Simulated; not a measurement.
Fe9Co7

The calculation's input:

```
crystal:
  lattice:
    - [5.67308726, 0.0, 0.0]
    - [0.0, 5.67308726, 0.0]
    - [0.0, 0.0, 5.67308726]
  atoms:
    - { symbol: Fe, position: [0.74957907, 0.74957907, 0.74957907], spin: 3.01 }
    - { symbol: Fe, position: [0.25042093, 0.74957907, 0.74957907], spin: 3.01 }
    - { symbol: Fe, position: [0.25042093, 0.25042093, 0.25042093], spin: 3.01 }
    - { symbol: Fe, position: [0.74957907, 0.25042093, 0.74957907], spin: 3.01 }
    - { symbol: Fe, position: [0.74957907, 0.74957907, 0.25042093], spin: 3.01 }
    - { symbol: Fe, position: [0.74957907, 0.25042093, 0.25042093], spin: 3.01 }
    - { symbol: Fe, position: [0.25042093, 0.25042093, 0.74957907], spin: 3.01 }
    - { symbol: Fe, position: [0.25042093, 0.74957907, 0.25042093], spin: 3.01 }
    - { symbol: Fe, position: [0.0, 0.0, 0.0], spin: 2.65 }
    - { symbol: Co, position: [0.0, 0.5, 0.5], spin: 2.0 }
    - { symbol: Co, position: [0.5, 0.0, 0.0], spin: 2.0 }
    - { symbol: Co, position: [0.5, 0.5, 0.0], spin: 2.0 }
    - { symbol: Co, position: [0.5, 0.0, 0.5], spin: 2.0 }
    - { symbol: Co, position: [0.0, 0.0, 0.5], spin: 2.0 }
    - { symbol: Co, position: [0.5, 0.5, 0.5], spin: 2.0 }
    - { symbol: Co, position: [0.0, 0.5, 0.0], spin: 2.0 }
basis:
  ecutwfc: 420
kpoints:
  mp_grid: { grid: [6, 6, 6] }
hamiltonian:
  xc: pbesol
scf:
  occupations: { method: gaussian, width: 0.1 }
output:
  forces: true
  stress: true
  eigenvalues: true
  populations: true
  write_density: true
  write_potential: true
  elf: true
  volumetric_format: npy
magnetization:
  spin_polarized: true
```

Launched as:

```sh
dft run input.yaml --threads 4 --pin off --max-ram 10240MiB --backend cpu --events-out ev --progress --plain --runs-dir out
```

Below, planes, directions and counts refer to the conventional cell (a = 5.67 Å, b = 5.67 Å, c = 5.67 Å, α = 90.00°, β = 90.00°, γ = 90.00°).

Space group Pm-3m; a cell that goes back to a database of computed crystals (as listed there, or changed since), not necessarily the ambient phase; computed pressure about −7 GPa in this cell; spin-polarised.

All numbers below come from DFT PBEsol, scalar-relativistic, plane waves, PAW.

**What can the converged valence pseudo-density, electron localisation function and spin density tell about the bonding?**

Fe–Co (2.46 Å): ρ is about 0.35 e/Å³ halfway; the ELF is about 0.25 at the midpoint (no shared electron pair shows on this line).
Fe–Fe (2.46 Å): ρ is about 0.35 e/Å³ halfway; the ELF is about 0.25 at the midpoint: no localised pair shows between them.
The largest spin moments sit on Fe: +2.8 μB (×8) and +2.5 μB; Co: +1.8 μB (×7) in one cell of 16 atoms: parallel main moments (a ferromagnetic arrangement) in this solution. The cell of the calculation (16 atoms) carries 36.8 μB of net spin moment.

**Metal or insulator at this level of theory?**

It is metallic or semimetallic at this level of theory: no gap opens.

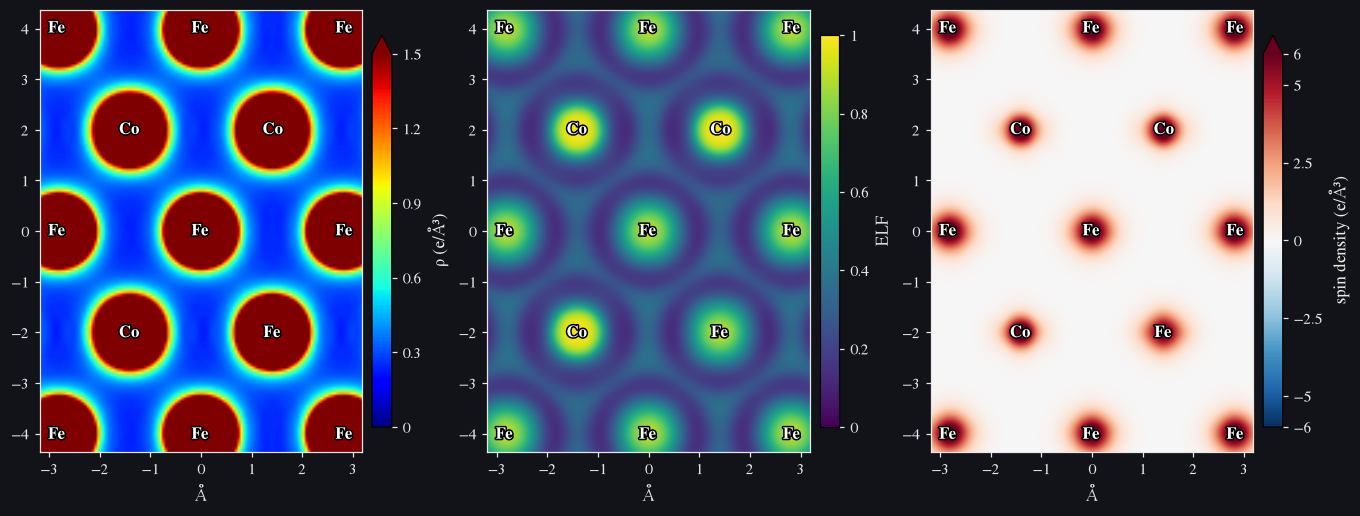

Computed valence pseudo-density, electron localisation function and spin density on the (110) plane of the conventional cell, in this order. 

Run time: the PBEsol single point behind this (16 atoms in its input) took 30 s of wall time on 4 threads of Intel Xeon 6975P-C (Granite Rapids), with a peak memory of 1.7 GiB. The host was shared, and the program was a development build.
